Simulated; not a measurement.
NaCoO2

```
Co Na O
1.0
     2.88137    0.00000    0.00000
    -1.44068    2.49534    0.00000
     0.00000    0.00000   15.43997
Co Na O
3 3 6
Cartesian
  0.0000 1.6636 2.5734
  0.0000 0.0000 7.7200
  1.4407 0.8318 12.8666
  0.0000 0.0000 0.0000
  1.4407 0.8318 5.1466
  0.0000 1.6636 10.2934
  1.4407 0.8318 1.5863
  0.0000 1.6636 6.7329
  0.0000 0.0000 11.8797
  0.0000 0.0000 3.5603
  1.4407 0.8318 8.7071
  0.0000 1.6636 13.8537
```

Space group R-3m; a structure from a database of computed crystals, not necessarily the ambient phase; computed pressure about 6 GPa in this cell; the program warned that a starting moment wasn't kept; spin-polarised, but the moments vanished.

Method: Kohn-Sham DFT of a periodic cell, PBE, built-in PAW.

In a PAW calculation such maps are meaningful between the atoms, not at the nuclei.

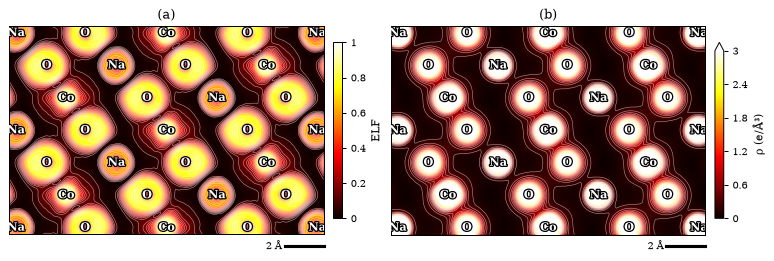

Figure 1. (a) ELF; (b) valence charge density (pseudo) on the (110) plane of the conventional cell.

**Interpret the plot.**

- Atoms in the plane: Co, Na and O.
- Co–O (1.93 Å): the density is about 0.68 e/Å³ at the midpoint; the ELF peaks at about 0.85 in the valence shell of O, 0.7 Å from its nucleus, and is about 0.25 at the midpoint; no shared electron pair shows on this line.
- Na–O (2.30 Å): ρ is about 0.18 e/Å³ halfway; the ELF is about 0.10 at the midpoint (a closed-shell, largely ionic contact).
- Between the atoms the lowest density in this plane is 0.03 e/Å³.
- The features right at Co and Na lie inside the PAW spheres, where the map follows smoothed inner orbitals and isn't to be read closely.

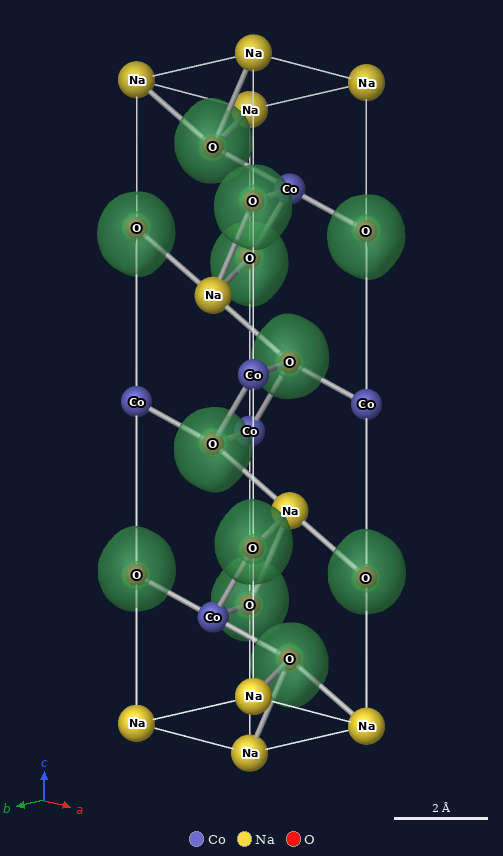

Figure 2. Isosurface of the electron localisation function at 0.65 (green), seen at an oblique angle. Only the valence region is drawn (cores and ρ < 0.01 e/Å³ removed). Sticks mark near contacts.

**Identify the bonds, lone pairs and shells in this picture.**

At this value the surface marks out six regions wrapped around O (the valence shell of each), counted in one cell of 12 atoms. Any copies at cell faces, edges or corners count once.

**Does the calculation make it a metal, or give it a gap?**

It is gapped, with a Kohn–Sham gap of 0.99 eV on the k-point mesh, an upper bound to the gap of this method.

Run time: a run of the PBE single point behind this (4 atoms in its input) needed 8.7 s of wall time on 2 threads of Intel Xeon Platinum 8488C (Sapphire Rapids), with a peak memory of 0.53 GiB. The command was `dft run input.yaml --threads 2 --pin off --max-ram 5632MiB --backend cpu --events-out ev --progress --plain --runs-dir out`. The host was shared with other jobs. The program was a development build.
